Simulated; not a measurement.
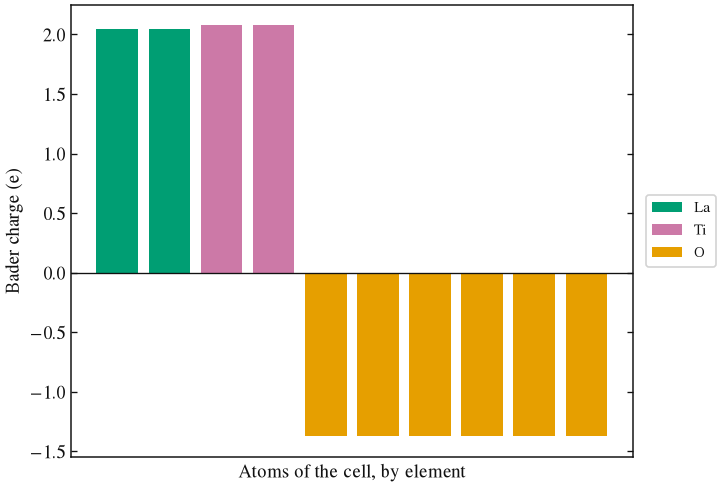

Figure made from data computed with an electronic-structure code.

Bader charges of the atoms (positive: electrons lost).

Input of the run:

```
crystal:
  lattice:
    - [3.88366917, 0.0, 0.0]
    - [0.0, 3.88366917, 0.0]
    - [0.0, 0.0, 7.76733833]
  atoms:
    - { symbol: O, position: [0.5, 0.5, 0.0] }
    - { symbol: O, position: [0.5, 0.5, 0.5] }
    - { symbol: O, position: [0.0, 0.5, 0.25] }
    - { symbol: O, position: [0.0, 0.5, 0.75] }
    - { symbol: O, position: [0.5, 0.0, 0.25] }
    - { symbol: O, position: [0.5, 0.0, 0.75] }
    - { symbol: Ti, position: [0.5, 0.5, 0.25], spin: 1.0 }
    - { symbol: Ti, position: [0.5, 0.5, 0.75], spin: 1.0 }
    - { symbol: La, position: [0.0, 0.0, 0.0] }
    - { symbol: La, position: [0.0, 0.0, 0.5] }
kpoints:
  mp_grid: { grid: [6, 6, 3], shift: [0, 0, 0] }
  band_path:
    path:
      - [0.0, 0.0, 0.0]
      - [0.0, 0.5, 0.0]
      - [0.5, 0.5, 0.0]
      - [0.0, 0.0, 0.0]
      - [0.5, 0.5, 1.0]
      - [0.0, 0.5, 0.0]
      - [0.5, 0.5, 1.0]
      - [0.5, 0.5, 0.0]
    npoints: 8
magnetization:
  spin_polarized: true
scf:
  occupations: { method: gaussian, width: 0.0296 }
  lower_state_search: "off"
  max_iter: 200
hamiltonian:
  pseudopotentials: { kind: paw }
  xc: r2scan
basis:
  ecutwfc: 500
  fft_grid_basis: typed
output:
  forces: true
  stress: true
  eigenvalues: true
  bader: true
  populations: true
  elf: true
  write_potential: true
  volumetric_format: npy
  dos:
    e_range: [-12, 8]
    de: 0.05
    projected: { site_lists: { La: [La], O: [O], Ti: [Ti] } }
checkpoint:
  read: saved_state
```

Q: What are the charges by element?

A: The Bader charges are Ti +2.08 e, La +2.04 e and O −1.37 e. Summed over the cell, Ti gives up most (4.2 e) and O takes most (8.2 e).

The cell is at 8 GPa in this functional.

Run time: the run behind this (10 atoms in its input) needed 1.8 min (wall time) on 2 threads (processor not recorded). The program was a development build.
